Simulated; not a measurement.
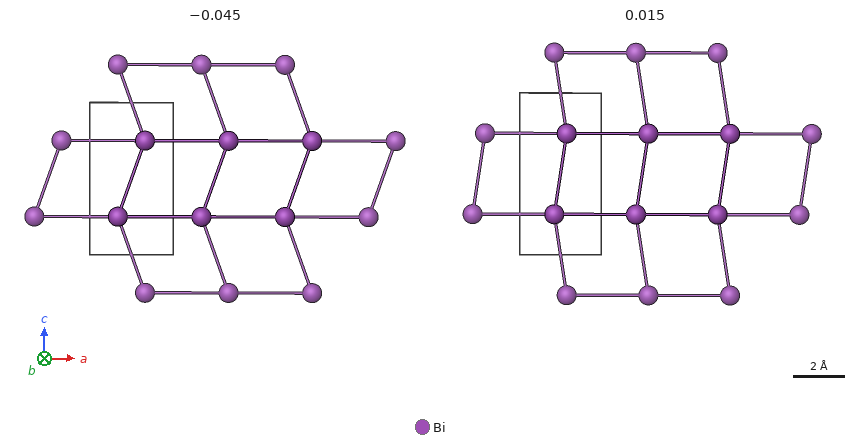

Solid Bi (set up in P2/m), under uniaxial strain along c (a, b and atoms relaxed), with energies (extrapolated to zero smearing) counted from the relaxed crystal, which is the row at zero. The picture shows the first and the last member. A ball-and-stick model of the cell of the calculation, repeated 3 × 1 × 1 with one cell outlined, seen along the b axis.

Computed with an electronic-structure code: DFT PBEsol, scalar-relativistic, plane waves, PAW. Settings: plane-wave cutoff 420 eV; k-point mesh 14 × 14 × 8; occupations gaussian; smearing width 0.1 eV; no spin polarisation; force threshold 0.008 eV/Å.

```tsv
strain	energy (meV/atom)	a (Å)	b (Å)	c (Å)
−0.045	7.07	3.309	3.248	6.026
−0.03	3.08	3.284	3.247	6.121
−0.015	?	?	?	?
0.0	0.00	3.248	3.230	6.310
0.015	0.95	3.235	3.221	6.405
```

### Fill in the missing row.

A parabola through three neighbouring rows (−0.045, −0.03, 0.0) gives, with Lagrange weights, (−0.3333)(7.07) + (1.0000)(3.08) + (0.3333)(0.00) = 0.72 meV/atom. The calculation gives 0.75 meV/atom (a = 3.263 Å, b = 3.239 Å, c = 6.215 Å). The estimate is 0.03 meV/atom too low. From the first member to the last: Bi–Bi 3.309 → 3.235 Å, Bi–Bi 3.200 → 3.241 Å, Bi–Bi 3.248 → 3.221 Å.

The whole series:

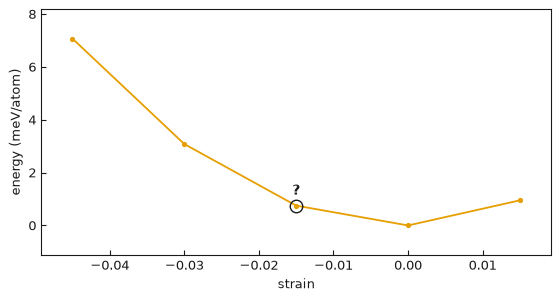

Wall times with 2 atoms in the input, where recorded: PBEsol single point, 17 s; PBEsol cell relaxation (4 runs), 83 to 89 s each. They ran on one thread (processor not recorded). Each time covers all that its run computed. The program was a development build.
